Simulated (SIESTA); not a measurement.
**Ni₃Ge: 7 runs along one coordinate**

System: Ni₃Ge (4 atoms in the cell).
Method: Kohn-Sham DFT of a periodic cell, PBEsol, PseudoDojo 0.4 standard, converted to PSML, spin-polarised (SIESTA 5.4.2).

The 7 runs differ only in the geometry, by an even scaling of the cell at fixed fractional positions. The structure derives from a Materials Project entry.

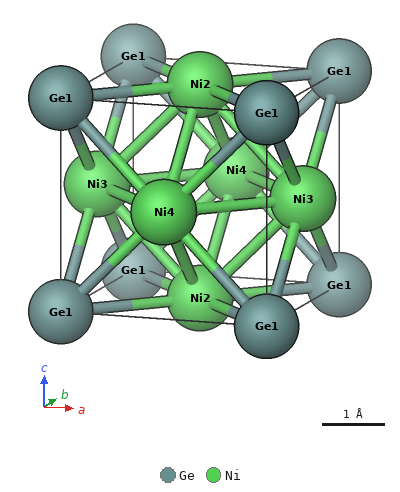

Figure 1. The structure of run 4 (ball-and-stick view of the cell of the calculation, seen slightly off an axis; atoms are numbered from 1 in the order of the input). An atom can appear more than once, as a periodic image.

**Input of run 4**
```
SystemName                      Ni3Ge
SystemLabel                     Ni3Ge
NumberOfSpecies                 2
NumberOfAtoms                   4
%block ChemicalSpeciesLabel
  1  32 Ge
  2  28 Ni
%endblock ChemicalSpeciesLabel

LatticeConstant                 1.0 Ang
%block LatticeVectors
     3.5303341067     0.0000000000     0.0000000000
     0.0000000000     3.5303341067     0.0000000000
     0.0000000000     0.0000000000     3.5303341067
%endblock LatticeVectors
AtomicCoordinatesFormat         Fractional
%block AtomicCoordinatesAndAtomicSpecies
     0.0000000000     0.0000000000     0.0000000000  1  Ge
     0.5000000000     0.5000000000     0.0000000000  2  Ni
     0.0000000000     0.5000000000     0.5000000000  2  Ni
     0.5000000000     0.0000000000     0.5000000000  2  Ni
%endblock AtomicCoordinatesAndAtomicSpecies

%block kgrid.MonkhorstPack
    8   0   0  0.0
    0   8   0  0.0
    0   0   8  0.0
%endblock kgrid.MonkhorstPack
XC.Functional                   GGA
XC.Authors                      PBEsol
PAO.BasisSize                   DZP
PAO.EnergyShift                 0.003 Ry
Mesh.Cutoff                     800 Ry
Spin                            polarized
%block DM.InitSpin
    1   0.000
    2   1.000
    3   1.000
    4   1.000
%endblock DM.InitSpin
OccupationFunction              FD
ElectronicTemperature           0.05 eV
MaxSCFIterations                200
SCF.MustConverge                false
SCF.Mixer.Method                Pulay
SCF.Mixer.Weight                0.1
SCF.Mixer.History               10
SCF.DM.Tolerance                5.0e-05
SCF.H.Tolerance                 1.0e-03 eV
WriteForces                     true
Charge.Mulliken                 end
%block PAO.Basis
  Ge 4
  n=4 0 2
    5.960 0.000
  n=4 1 2
    8.130 0.000
  n=3 2 2
    3.189 0.000
  n=4 2 1
    8.130
  Ni 5
  n=3 0 2
    2.437 0.000
  n=4 0 2
    7.067 0.000
  n=3 1 2
    2.721 0.000
  n=4 1 1
    7.067
  n=3 2 2
    4.466 0.000
%endblock PAO.Basis
```

Command:
```bash
siesta Ni3Ge.fdf > Ni3Ge.out 2>&1
```

Run 2 differs from it as follows:
```diff
-     3.5303341067     0.0000000000     0.0000000000
-     0.0000000000     3.5303341067     0.0000000000
-     0.0000000000     0.0000000000     3.5303341067
+     3.4826210401     0.0000000000     0.0000000000
+     0.0000000000     3.4826210401     0.0000000000
+     0.0000000000     0.0000000000     3.4826210401
```

**Results, with one run withheld**

| run | volume per atom (Å³) | free energy per atom, from the lowest run given (meV) | pressure (GPa) |
| --- | --- | --- | --- |
| 1 | 10.340 | 36.50 | 17.38 |
| 2 | 10.560 | ? | ? |
| 3 | 10.780 | 3.93 | 5.69 |
| 4 | 11.000 | 0.00 | 0.44 |
| 5 | 11.220 | 2.08 | −3.23 |
| 6 | 11.440 | 8.77 | −6.65 |
| 7 | 11.660 | 20.78 | −10.95 |

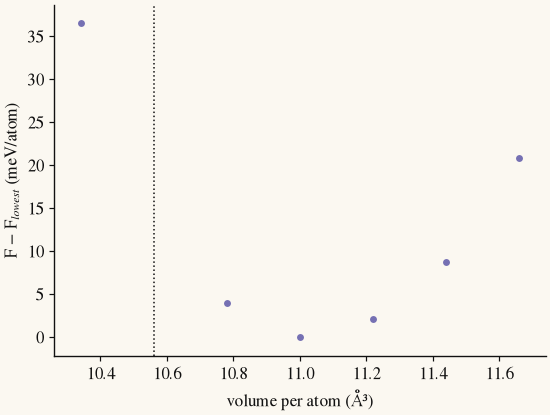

Figure 2. Free energy per atom of the runs given; the dotted line marks run 2.

Estimate the energy of run 2 from the others.

A cubic polynomial in V^(−2/3) (the Birch–Murnaghan form), fitted to the 6 runs given, misses them by at most 0.34 meV per atom. With x = V^(−2/3) − 0.20146 Å⁻², it reads F = −0.178 − 265.74 x + 4.191e+05 x² + 4.2784e+06 x³ (meV per atom). At run 2 it gives 15.84 meV per atom, and the run itself gives 16.09. The slope of the fit gives a pressure −dF/dV of 11.60 GPa there, and the run prints 12.05 GPa. The two needn't agree exactly: the fit is approximate, and the printed stress carries an error of its own. The fit has its minimum at 11.033 Å³ per atom, where V d²F/dV² gives 222 GPa: the bulk modulus at this level, since symmetry fixes the shape and the positions.

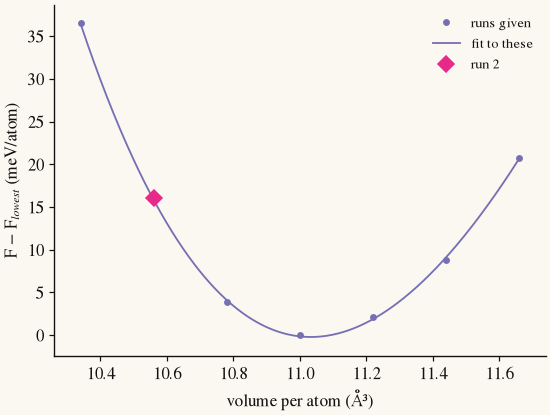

Figure 3. The fit and the withheld run.

**Some lines of the output (run 2)**
```
[...]
outcell: Cell volume (Ang**3)        :     42.2395
stepf: Fermi-Dirac step function
siesta: Etot    =    -16108.491183
siesta: FreeEng =    -16108.518362
        iscf     Eharris(eV)        E_KS(eV)     FreeEng(eV)     dDmax    Ef(eV) dHmax(eV)
siesta: E_KS(eV) =           -16113.0553
siesta: E_KS - E_eggbox =    -16113.0553
siesta: Etot    =    -16113.055322
siesta: FreeEng =    -16113.073288
siesta:         Fermi =      -5.368851
siesta: Cell volume =         42.239489 Ang**3
    Orbital volume contribution        =           3.429576 eV
```

Notes: Points of doubt noted for this run: mulliken charges of long orbitals. With a small basis of atomic orbitals these values can differ much from converged plane-wave results.

Time and hardware: 7 timed runs behind this (PBEsol single point; inputs of 4 atoms) took 4.1 to 6.6 min of wall time each (median 4.3 min), on one thread of Intel Xeon 6975P-C (Granite Rapids). The hosts were shared, so the times are rough.
